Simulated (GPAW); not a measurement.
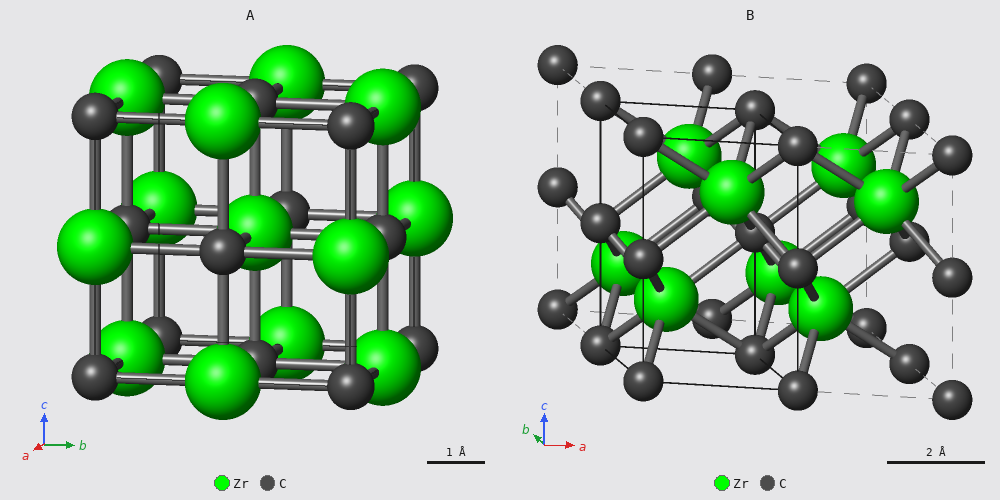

Two structures of ZrC, each relaxed (cell and atoms) at zero pressure; conventional cells in solid outline, small ones repeated, each panel with its own scale. Alike in all runs: GPAW 26.7.0; functional PBEsol; dispersion D3; potentials PAW data sets generated in the run's folder for this functional; cutoff 800 eV; occupations fermi-dirac, width 0.05 eV; no spin polarisation; no spin-orbit coupling.

### Give the type and space group of each panel.

A: rock salt (NaCl type), Fm-3m; B: anti-NiAs type, P6₃/mmc.

### Which of these is lowest in energy, and how far above it do the others lie?

A, then B (+158 meV/atom), static energies at zero smearing.

### Collect the results in a table.

| panel | space group | E − E(lowest) (meV/atom) | volume (Å³/atom) |
| --- | --- | --- | --- |
| A | Fm-3m | 0 | 12.5 |
| B | P6₃/mmc | 158 | 12.5 |

The starts are database entries or structure types tried for this composition, and the most stable form need not be among them.

Caveat: the grids may change between steps.

Timing: of two timed runs behind this (PBEsol+D3 cell relaxation; inputs of 2 to 4 atoms), the shorter took 89 s of wall time and the longer 2 min, on one thread of Intel Xeon 6975P-C (Granite Rapids) or Intel Xeon Platinum 8488C (Sapphire Rapids). The hosts were shared with other jobs.
